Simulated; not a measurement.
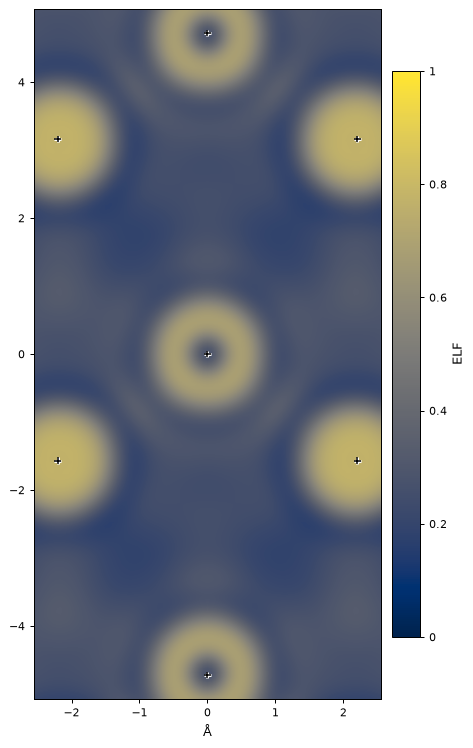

The electron localisation function on a plane through atoms (crosses mark nuclei in the plane).

Method: DFT PBE, scalar-relativistic, plane waves, PAW.

Candidates:
A. AlAs, a = 4.04 Å, b = 4.04 Å, c = 6.64 Å, α = 90.00°, β = 90.00°, γ = 120.00°. Space group P6₃mc; a generated structure, not necessarily the stable one.
B. CoSi$_{2}$, a = 5.36 Å, b = 5.36 Å, c = 5.36 Å, α = 90.00°, β = 90.00°, γ = 90.00°. Space group Fm-3m; computed without spin polarisation.
C. IrRh$_{2}$, a = 8.18 Å, b = 4.73 Å, c = 4.41 Å, α = 90.00°, β = 90.00°, γ = 90.00°. Space group Cmcm; a cell that goes back to a database of computed crystals (as listed there, or changed since), not necessarily the ambient phase; computed without spin polarisation.

Q: Which candidate gave the map?

A: Candidate C: IrRh$_{2}$ on the (11̄0) plane of the conventional cell, which holds Ir and Rh. Ir–Rh (2.71 Å): the ELF is about 0.35 at the midpoint.

Cost: 3 timed runs behind this (PBE cell relaxation; inputs of 4 to 6 atoms) needed 26 s to 2.5 min of wall time each, on one thread of Intel Xeon Platinum 8488C (Sapphire Rapids). The hosts were shared, so the times are rough. The program was a development build.
